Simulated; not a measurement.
Cell and atoms:

```
Al Ga As
1.0
     4.00854    0.00000    0.00000
    -2.00427    3.47150    0.00000
     0.00000    0.00000   22.63293
Al Ga As
3 3 6
Direct
  0.33333 0.66667 0.09005
  0.00000 0.00000 0.66835
  0.66667 0.33333 0.37920
  0.33333 0.66667 0.52408
  0.00000 0.00000 0.23493
  0.66667 0.33333 0.81323
  0.33333 0.66667 0.19868
  0.00000 0.00000 0.77698
  0.66667 0.33333 0.48783
  0.33333 0.66667 0.63248
  0.00000 0.00000 0.34333
  0.66667 0.33333 0.05418
```

### Characterise the structure given above.

The material is AlGaAs$_{2}$. The symmetry is that of P3m1 (No. 156), on a primitive hexagonal lattice. The cell holds 12 atoms (3 Al, 3 Ga, 6 As), Z = 3. Around each Al lie four As in a tetrahedral arrangement at 2.45 to 2.46 Å. Ga takes three kinds of site: 1b with four As in a tetrahedral arrangement at 2.45 Å; 1a with four As in a tetrahedral arrangement at 2.45 Å; 1c with three As in a trigonal pyramidal arrangement at 2.46 Å. The coordination, counted out to bonding distance, is As 3 to 4 (mean 3.8). The contacts within bonding distance build AlGaAs2 layers parallel to (001).

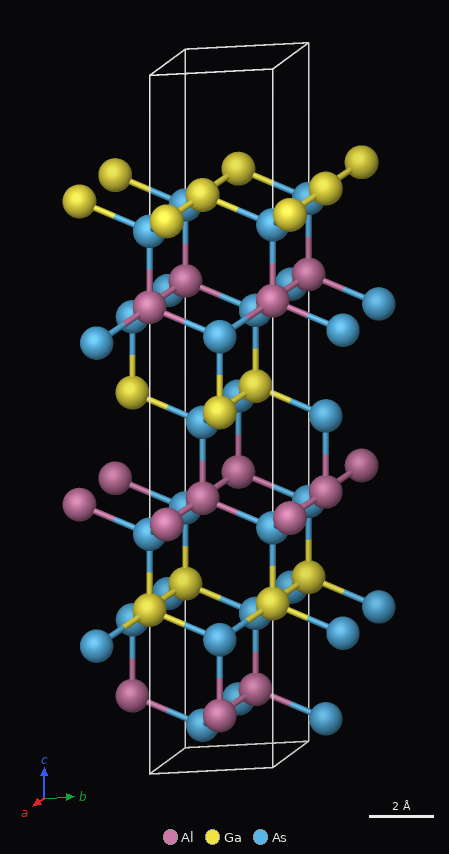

An orthographic ball-and-stick view of the structure, slightly off an axis. The conventional unit cell is drawn as a box. Atoms outside the box are added where they are bonded to one inside. Colours: aluminium pink, gallium yellow, arsenic blue.

The model was built from a structure listed in the Materials Project. The crystal was then opened or pressed together across a cut. It went into a calculation with the program.

A run of the PBEsol single point behind this (12 atoms in its input) took 16 s (wall time) on 2 threads of Intel Xeon 6975P-C (Granite Rapids), with a peak memory of 0.87 GiB. The command was `dft run input.yaml --threads 2 --pin off --max-ram 5120MiB --backend cpu --events-out ev --progress --plain --runs-dir out`. The host was shared with other jobs. The program was a development build.
